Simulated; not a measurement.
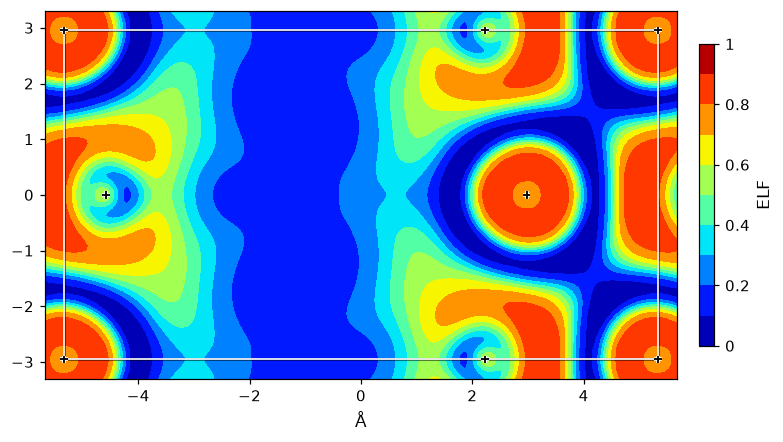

The electron localisation function on a plane through atoms (crosses mark nuclei in the plane).

Level of theory: DFT PBEsol, scalar-relativistic, plane waves, PAW.

Candidates:
A. Mo (slab), a = 3.13 Å, b = 3.13 Å, c = 23.26 Å, α = 90.00°, β = 90.00°, γ = 90.00°. Relaxed with some atoms or directions held in place (force components of up to 1.1 eV/Å remain); computed without spin polarisation.
B. Ag, a = 4.68 Å, b = 3.31 Å, c = 9.37 Å, α = 90.00°, β = 92.38°, γ = 90.00°. Space group C2/m; a cell that goes back to a database of computed crystals (as listed there, or changed since), not necessarily the ambient phase; computed pressure about −7 GPa in this cell.
C. CaSi, a = 4.47 Å, b = 10.66 Å, c = 3.86 Å, α = 90.00°, β = 90.00°, γ = 90.00°. Space group Cmcm.

Which system is this?

Candidate C: CaSi on the (101) plane of the conventional cell, which holds Ca and Si. Ca–Si (3.05 Å): the ELF peaks at about 0.80 in the valence shell of Si, 1.0 Å from its nucleus, and drops to about 0.10 between the two atoms. Ca–Si (3.10 Å): the ELF peaks at about 0.90 in the valence shell of Si, 1.0 Å from its nucleus, and is about 0.45 at the midpoint.

Wall-clock times: PBEsol single point (4 atoms), 30 s on 2 threads; PBEsol relaxation (5 atoms), 73 s on one thread; PBEsol cell relaxation (4 atoms), 96 s on one thread. They ran on Arm Neoverse V2. Each time covers all that its run computed. The hosts were shared, and the program was a development build.
